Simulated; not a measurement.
Run report: O, GW calculation (part 2 of 2)

The same run, continued: O (4 atoms in the cell); G0W0 on r2SCAN, plane waves, PAW, no spin polarisation; cutoff 500 eV, 6×6×8 k-mesh, fixed occupations. The structure derives from a Materials Project entry. The geometry comes from this level: r2scan-rvv10. It belongs to a series of runs on one base structure; here: k mesh.

Geometry of the input (Å; fractional positions):
```
4.0423  0.0000  -0.0511
0.0000  4.0262  0.0000
-1.0646  0.0000  2.7914
O  0.3399  0.6842  0.6702
O  0.6601  0.6842  0.8298
O  0.6601  0.3158  0.3298
O  0.3399  0.3158  0.1702
```

**Log, continued**
```
--- G₀W₀: contour deformation, 7 samples at zero and on the imaginary axis and 2 off it, 288 q-points, 73 empty bands' worth ---
  eigenvalues of the whole cell's RPA ε∞ on this k-mesh (on a slab, of 1 + 4πα/V) = 2.1597, 4.0617, 11.0645; static W/v taken at q = 0 is 0.179614
  bands read: the sum over 85 bands ends inside a degenerate multiplet in 8 slots, whose members it reads at an even weight; the widest, k=4: bands 85 to 86 (counted from 1) at 1/2 each
  gw.qp_kpoints: band_edges: 41 of 104 stored k-points solved, in 1 pass; an edge of the gap read off the rows below is read off those points alone
    valence top: of the k-points left out ik 0 came nearest to being solved in a further pass, in band 12 (counted from 1, as in the quasiparticle table): it holds the edge there only if its correction is more favourable than any solved in that band by at least 0.495 eV; those differ by 0.057 eV
    conduction bottom: of the k-points left out ik 23 came nearest to being solved in a further pass, in band 13 (counted from 1, as in the quasiparticle table): it holds the edge there only if its correction is more favourable than any solved in that band by at least 0.476 eV; those differ by 0.118 eV
  `?` marks the rows in doubt; gw_qp.tsv's column doubts and the gw_qp event give each row's grounds
    ik  band        ε_KS         Σx   Σc(E_QP)       V_xc       Z   E_QP_lin       E_QP  E_QP is
     4    11      0.7828   -24.2539     3.4132   -20.9827  0.5952     0.9234     0.9248  root ?
     4    12      0.7828   -24.2539     3.4132   -20.9827  0.5952     0.9234     0.9248  root ?
     4    13      3.5754   -18.1206    -2.6910   -22.0584  0.6039     4.9510     4.8222  root ?
     4    14      3.5754   -18.1206    -2.6910   -22.0584  0.6039     4.9510     4.8222  root ?
     5    11      1.3140   -24.2535     3.0189   -21.4047  0.6087     1.4824     1.4841  root
     5    12      1.3158   -24.3017     3.1523   -21.3276  0.6044     1.4922     1.4940  root
     5    13      3.6339   -18.7443    -2.7014   -22.6329  0.5965     4.9621     4.8210  root ?
     5    14      3.7719   -18.8619    -2.7589   -22.8370  0.5917     5.1335     4.9880  root ?
     6    11      1.0341   -24.1017     3.2668   -20.9953  0.5964     1.1927     1.1945  root ?
     6    12      1.3730   -24.3848     3.0495   -21.5056  0.6094     1.5417     1.5433  root
     6    13      3.5549   -18.6224    -2.5684   -22.4242  0.6030     4.9200     4.7883  root ?
     6    14      3.8771   -18.8272    -2.9597   -22.9623  0.5826     5.2068     5.0525  root ?
    10    11      1.3857   -24.2581     2.9295   -21.5032  0.6125     1.5587     1.5604  root
    10    12      1.5971   -24.3651     2.8641   -21.6955  0.6152     1.7899     1.7918  root
    10    13      3.3049   -18.6326    -2.2795   -22.1433  0.6141     4.6464     4.5360  root ?
    10    14      3.6713   -18.8187    -2.6158   -22.6710  0.5982     5.0443     4.9079  root ?
    11    11      1.0439   -24.0029     3.1909   -20.9788  0.5987     1.2089     1.2108  root ?
    11    12      1.5392   -24.4369     2.8998   -21.7144  0.6152     1.7149     1.7165  root
    11    13      3.4026   -18.5878    -2.3845   -22.2180  0.6102     4.7677     4.6484  root ?
    11    14      3.7991   -18.8499    -2.8049   -22.8509  0.5890     5.1410     4.9953  root ?
    15    11      1.4240   -24.2653     2.8835   -21.5583  0.6144     1.5989     1.6005  root
    15    12      1.7858   -24.5437     2.7183   -22.0132  0.6204     1.9721     1.9737  root
    15    13      3.0928   -18.4318    -2.0703   -21.7672  0.6234     4.4554     4.3580  root
    15    14      3.6187   -18.7922    -2.5435   -22.5825  0.6014     4.9975     4.8655  root ?
    16    11      1.0842   -23.9640     3.1076   -21.0283  0.6021     1.2542     1.2561  root
    16    12      1.5757   -24.3998     2.8631   -21.7191  0.6163     1.7566     1.7582  root
    16    13      3.3954   -18.6668    -2.3719   -22.2694  0.6096     4.7465     4.6262  root ?
    16    14      3.7028   -18.8178    -2.6430   -22.6834  0.5967     5.0620     4.9253  root ?
    20    11      1.0705   -24.0937     3.3430   -20.9114  0.5943     1.2294     1.2312  root ?
    20    12      1.3691   -24.3335     3.0119   -21.4938  0.6096     1.5397     1.5414  root
    20    13      3.7862   -18.7841    -2.9080   -22.8529  0.5869     5.1043     4.9470  root ?
    20    14      3.8666   -18.9078    -2.8782   -22.9829  0.5857     5.2167     5.0634  root ?
    25    11      0.6793   -24.0666     3.4500   -20.7558  0.5893     0.8170     0.8184  root ?
    25    12      0.9639   -24.3210     3.3181   -21.1509  0.6002     1.1105     1.1119  root
    25    13      3.5365   -18.2650    -2.6074   -22.1271  0.6053     4.9205     4.7912  root ?
    25    14      3.6816   -18.2206    -2.8253   -22.2743  0.5973     5.0452     4.9101  root ?
    27    11      1.1513   -24.1934     3.1493   -21.2035  0.6024     1.3091     1.3108  root
    27    12      1.1531   -24.2637     3.2800   -21.1478  0.5992     1.3154     1.3171  root ?
    27    13      3.7304   -18.7313    -2.7439   -22.6934  0.5942     5.0925     4.9486  root ?
    27    14      3.8350   -18.7556    -2.9624   -22.8894  0.5839     5.1594     5.0064  root ?
    28    11      1.2016   -24.1170     3.2075   -21.0806  0.6007     1.3709     1.3727  root
    28    12      1.4014   -24.3282     2.9680   -21.5351  0.6114     1.5746     1.5763  root
    28    13      3.6332   -18.7474    -2.6967   -22.6267  0.5967     4.9567     4.8158  root ?
    28    14      3.8207   -18.8928    -2.8108   -22.9104  0.5889     5.1770     5.0276  root ?
    29    11      1.0084   -24.0059     3.3103   -20.8560  0.5945     1.1670     1.1688  root ?
    29    12      1.3680   -24.3416     3.0084   -21.5018  0.6104     1.5350     1.5366  root
    29    13      3.5801   -18.6337    -2.5898   -22.4449  0.6022     4.9333     4.8014  root ?
    29    14      3.9168   -18.8526    -2.9977   -23.0186  0.5802     5.2418     5.0851  root ?
    35    11      1.0371   -24.1001     3.2722   -20.9889  0.5963     1.1962     1.1980  root ?
    35    12      1.3644   -24.3640     3.0451   -21.4882  0.6094     1.5321     1.5337  root
    35    13      3.5589   -18.6235    -2.5719   -22.4269  0.6028     4.9222     4.7905  root ?
    35    14      3.8836   -18.8316    -2.9660   -22.9719  0.5822     5.2126     5.0579  root ?
    36    11      1.4697   -24.3235     2.8768   -21.6263  0.6149     1.6477     1.6494  root
    36    12      1.5230   -24.2490     2.8942   -21.5472  0.6138     1.7136     1.7155  root
    36    13      3.2692   -18.5939    -2.2345   -22.0528  0.6163     4.6002     4.4936  root ?
    36    14      3.7254   -18.8563    -2.6735   -22.7578  0.5953     5.0940     4.9533  root ?
    37    11      1.0897   -23.9731     3.1611   -20.9845  0.6008     1.2602     1.2622  root
    37    12      1.5144   -24.4251     2.8963   -21.7029  0.6152     1.6869     1.6885  root
    37    13      3.3832   -18.5544    -2.3532   -22.1413  0.6121     4.7315     4.6169  root ?
    37    14      3.8442   -18.8632    -2.8536   -22.9077  0.5866     5.1842     5.0350  root ?
    43    11      1.0536   -24.0035     3.1856   -20.9858  0.5991     1.2195     1.2214  root ?
    43    12      1.5330   -24.4330     2.9007   -21.7087  0.6152     1.7079     1.7095  root
    43    13      3.3998   -18.5815    -2.3800   -22.2057  0.6105     4.7623     4.6439  root ?
    43    14      3.8063   -18.8518    -2.8126   -22.8597  0.5887     5.1479     5.0016  root ?
    44    11      1.5060   -24.3248     2.8295   -21.6769  0.6167     1.6860     1.6877  root
    44    12      1.7441   -24.5181     2.7399   -21.9641  0.6198     1.9284     1.9300  root
    44    13      3.0273   -18.3166    -2.0080   -21.5851  0.6269     4.3790     4.2878  root
    44    14      3.6757   -18.8340    -2.6041   -22.6766  0.5985     5.0505     4.9142  root ?
    45    11      1.1663   -23.9516     3.0329   -21.1000  0.6062     1.3456     1.3476  root
    45    12      1.5446   -24.4297     2.8838   -21.7234  0.6157     1.7205     1.7221  root
    45    13      3.3368   -18.5913    -2.2877   -22.1019  0.6138     4.6702     4.5597  root ?
    45    14      3.7629   -18.8343    -2.7198   -22.7695  0.5933     5.1211     4.9783  root ?
    51    11      1.0979   -23.9658     3.0964   -21.0427  0.6028     1.2693     1.2712  root
    51    12      1.5704   -24.4053     2.8669   -21.7201  0.6162     1.7504     1.7520  root
    51    13      3.3863   -18.6546    -2.3591   -22.2433  0.6103     4.7348     4.6159  root ?
    51    14      3.7125   -18.8195    -2.6555   -22.6966  0.5961     5.0716     4.9339  root ?
    52    11      0.8159   -23.6965     3.4721   -20.3722  0.5820     0.9618     0.9637  root ?
    52    12      1.5480   -24.4935     2.9102   -21.7659  0.6147     1.7290     1.7307  root
    52    13      3.8026   -18.7929    -2.9297   -22.8738  0.5859     5.1148     4.9538  root ?
    52    14      3.9591   -18.9644    -2.9769   -23.1176  0.5801     5.2967     5.1355  root ?
    53    11      0.7951   -23.6783     3.4548   -20.3712  0.5830     0.9410     0.9428  root ?
    53    12      1.3909   -24.3938     3.0120   -21.5532  0.6106     1.5606     1.5622  root
    53    13      3.8222   -18.7463    -2.8351   -22.7747  0.5901     5.1636     5.0154  root ?
    53    14      3.8969   -18.8192    -3.0244   -22.9979  0.5797     5.2086     5.0512  root ?
    55    11      0.7603   -24.0786     3.4172   -20.8040  0.5927     0.9016     0.9030  root ?
    55    12      0.8711   -24.2333     3.3613   -21.0147  0.5963     1.0124     1.0138  root ?
    55    13      3.2866   -17.7224    -2.4198   -21.4001  0.6200     4.6501     4.5445  root ?
    55    14      3.9273   -18.5760    -3.0561   -22.8239  0.5817     5.2756     5.1191  root ?
    59    11      0.9444   -23.9192     3.3814   -20.6911  0.5907     1.0960     1.0977  root ?
    59    12      1.2947   -24.3237     3.0699   -21.4202  0.6076     1.4595     1.4611  root
    59    13      3.7856   -18.7501    -2.7975   -22.7517  0.5917     5.1364     4.9897  root ?
    59    14      3.8722   -18.7951    -2.9996   -22.9563  0.5814     5.1894     5.0338  root ?
    60    11      0.9739   -23.7549     3.3167   -20.5975  0.5917     1.1313     1.1332  root ?
    60    12      1.5771   -24.4799     2.8647   -21.8007  0.6162     1.7609     1.7626  root
    60    13      3.6200   -18.7168    -2.6828   -22.5713  0.5980     4.9335     4.7917  root ?
    60    14      3.9184   -18.9558    -2.9154   -23.0580  0.5831     5.2627     5.1052  root ?
    61    11      0.8710   -23.7197     3.3734   -20.5010  0.5881     1.0239     1.0257  root ?
    61    12      1.4476   -24.4025     2.9481   -21.6282  0.6131     1.6198     1.6214  root
    61    13      3.6014   -18.6275    -2.6066   -22.4407  0.6019     4.9385     4.8080  root ?
    61    14      3.9636   -18.8761    -3.0447   -23.0792  0.5773     5.2821     5.1221  root ?
    67    11      0.9754   -23.9319     3.3278   -20.7631  0.5931     1.1325     1.1343  root ?
    67    12      1.3845   -24.3554     2.9928   -21.5322  0.6111     1.5526     1.5541  root
    67    13      3.5866   -18.6340    -2.5947   -22.4461  0.6021     4.9354     4.8040  root ?
    67    14      3.9301   -18.8600    -3.0109   -23.0365  0.5794     5.2533     5.0957  root ?
    68    11      1.3682   -23.9897     2.9507   -21.2276  0.6105     1.5549     1.5568  root
    68    12      1.6384   -24.4548     2.7689   -21.8766  0.6191     1.8273     1.8290  root
    68    13      3.1791   -18.4642    -2.1362   -21.8080  0.6218     4.4849     4.3868  root
    68    14      3.8338   -18.9333    -2.7906   -22.9325  0.5892     5.1919     5.0424  root ?
    69    11      1.0689   -23.7856     3.1453   -20.8147  0.6005     1.2412     1.2433  root
    69    12      1.5193   -24.4155     2.8652   -21.7257  0.6161     1.6932     1.6948  root
    69    13      3.3528   -18.5231    -2.2994   -22.0381  0.6148     4.6764     4.5684  root ?
    69    14      3.9014   -18.8841    -2.9182   -22.9841  0.5833     5.2375     5.0833  root ?
    75    11      1.0902   -23.9324     3.1557   -20.9503  0.6009     1.2617     1.2637  root
    75    12      1.5108   -24.4227     2.8909   -21.7056  0.6154     1.6832     1.6847  root
    75    13      3.3752   -18.5444    -2.3400   -22.1132  0.6128     4.7171     4.6040  root ?
    75    14      3.8601   -18.8689    -2.8713   -22.9287  0.5857     5.1992     5.0486  root ?
    76    11      1.6561   -24.4571     2.7826   -21.8559  0.6185     1.8359     1.8375  root
    76    12      1.6707   -24.4435     2.7180   -21.9184  0.6206     1.8620     1.8637  root
    76    13      2.8693   -17.9965    -1.8803   -21.1223  0.6347     4.1934     4.1148  root
    76    14      3.7899   -18.9191    -2.7274   -22.8661  0.5922     5.1550     5.0095  root ?
    77    11      1.2270   -23.7787     2.9300   -21.0423  0.6099     1.4184     1.4205  root
    77    12      1.4930   -24.4205     2.9083   -21.6838  0.6147     1.6631     1.6646  root
    77    13      3.2674   -18.5397    -2.1741   -21.9211  0.6186     4.5723     4.4747  root
    77    14      3.8349   -18.8632    -2.8092   -22.8762  0.5890     5.1884     5.0387  root ?
    83    11      1.1856   -23.9189     3.0070   -21.0964  0.6072     1.3680     1.3700  root
    83    12      1.5302   -24.4299     2.8914   -21.7143  0.6154     1.7045     1.7060  root
    83    13      3.3175   -18.5719    -2.2581   -22.0491  0.6152     4.6437     4.5367  root ?
    83    14      3.7831   -18.8418    -2.7449   -22.7990  0.5922     5.1402     4.9954  root ?
    84    11      0.6906   -23.5063     3.5365   -20.1132  0.5742     0.8320     0.8340  root ?
    84    12      1.6380   -24.5753     2.8587   -21.9050  0.6169     1.8247     1.8264  root
    84    13      3.8063   -18.7838    -2.9379   -22.8687  0.5857     5.1158     4.9533  root ?
    84    14      4.0054   -18.9933    -3.0270   -23.1854  0.5771     5.3361     5.1704  root ?
    85    11      0.7650   -23.6305     3.4696   -20.3077  0.5812     0.9099     0.9118  root ?
    85    12      1.4082   -24.4034     3.0008   -21.5748  0.6111     1.5788     1.5804  root
    85    13      3.8283   -18.7408    -2.8418   -22.7738  0.5899     5.1678     5.0195  root ?
    85    14      3.9014   -18.8235    -3.0290   -23.0055  0.5794     5.2121     5.0544  root ?
    88    11      0.7803   -24.2504     3.4142   -20.9781  0.5951     0.9207     0.9221  root ?
    88    12      0.7803   -24.2504     3.4142   -20.9781  0.5951     0.9207     0.9221  root ?
    88    13      3.5737   -18.1168    -2.6897   -22.0532  0.6040     4.9492     4.8203  root ?
    88    14      3.5737   -18.1168    -2.6897   -22.0532  0.6040     4.9492     4.8203  root ?
    89    11      0.8599   -23.5744     3.3707   -20.3585  0.5861     1.0127     1.0147  root ?
    89    12      1.6654   -24.5572     2.8122   -21.9363  0.6182     1.8550     1.8567  root
    89    13      3.6064   -18.6774    -2.6731   -22.5159  0.5992     4.9144     4.7718  root ?
    89    14      3.9672   -18.9880    -2.9681   -23.1321  0.5800     5.3049     5.1433  root ?
    90    11      0.8469   -23.6738     3.3834   -20.4443  0.5869     0.9989     1.0008  root ?
    90    12      1.4606   -24.4090     2.9387   -21.6448  0.6135     1.6335     1.6351  root
    90    13      3.6031   -18.6223    -2.6079   -22.4348  0.6019     4.9378     4.8076  root ?
    90    14      3.9702   -18.8784    -3.0515   -23.0869  0.5769     5.2876     5.1273  root ?
    94    11      1.2869   -23.8423     2.9766   -21.0526  0.6085     1.4717     1.4738  root
    94    12      1.7231   -24.5211     2.7135   -22.0042  0.6209     1.9179     1.9197  root
    94    13      3.1235   -18.3675    -2.0825   -21.6479  0.6250     4.4140     4.3214  root
    94    14      3.8881   -18.9727    -2.8502   -23.0206  0.5859     5.2402     5.0857  root ?
    95    11      1.0588   -23.7466     3.1449   -20.7759  0.6002     1.2310     1.2330  root
    95    12      1.5220   -24.4094     2.8585   -21.7269  0.6163     1.6965     1.6980  root
    95    13      3.3478   -18.5193    -2.2902   -22.0223  0.6152     4.6675     4.5606  root ?
    95    14      3.9098   -18.8869    -2.9278   -22.9950  0.5828     5.2450     5.0901  root ?
    99    11      1.6091   -24.4184     2.8035   -21.7935  0.6178     1.7861     1.7876  root
    99    12      1.7535   -24.5030     2.6604   -22.0415  0.6222     1.9507     1.9525  root
    99    13      2.7758   -17.7857    -1.8142   -20.8368  0.6390     4.0826     4.0127  root
    99    14      3.8470   -18.9626    -2.7900   -22.9617  0.5888     5.2065     5.0563  root ?
   100    11      1.2311   -23.7346     2.9138   -21.0162  0.6103     1.4243     1.4264  root
   100    12      1.4836   -24.4141     2.9121   -21.6727  0.6146     1.6528     1.6543  root
   100    13      3.2582   -18.5394    -2.1569   -21.9003  0.6192     4.5581     4.4623  root
   100    14      3.8451   -18.8670    -2.8219   -22.8906  0.5884     5.1976     5.0468  root ?
```

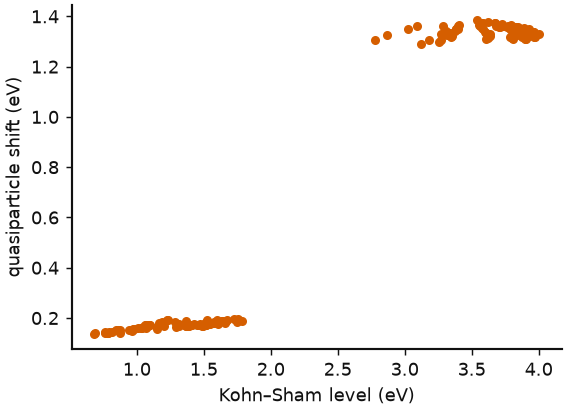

**Figure 1.** Quasiparticle corrections (linearised) against the Kohn–Sham levels, for the bands and k-points computed. On this mesh the gap goes from 0.99 to 2.04 eV.

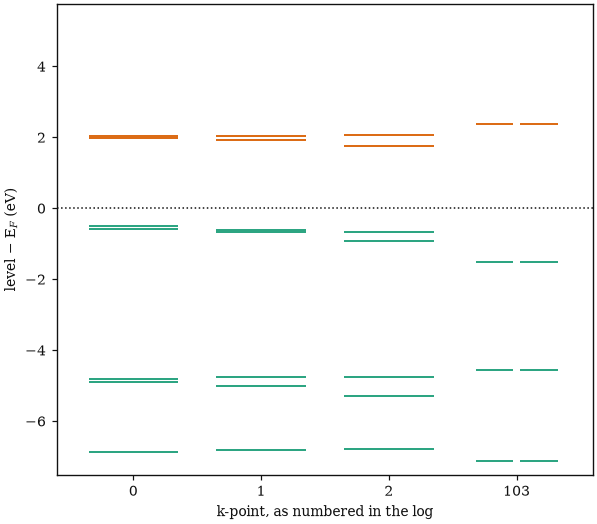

**Figure 2.** Kohn–Sham levels near the Fermi level (dotted) at the few k-points that the log prints; levels within 0.02 eV of each other stand side by side. Among these points the highest filled and lowest empty levels are 2.26 eV apart; the gap on the full mesh, 0.99 eV, has an edge at a point that isn't printed.

**Summary**

| quantity | value |
| --- | --- |
| outcome | converged |
| space group (tolerance 0.01 Å) | Cmme (67) |
| electrons treated | 24 |
| free energy | −2263.4567 eV |
| Fermi energy | 1.786 eV |
| gap on the k-point mesh | 0.99 eV |
| quasiparticle gap on the mesh | 2.04 eV |
| hardware | 2 threads of Arm Neoverse V1, 24 GiB of memory available, shared host |
| wall time | 6.5 min (CPU time 12 min) |
| peak memory | 0.64 GiB |

**Notes**

The GW levels are not extrapolated in basis or mesh.
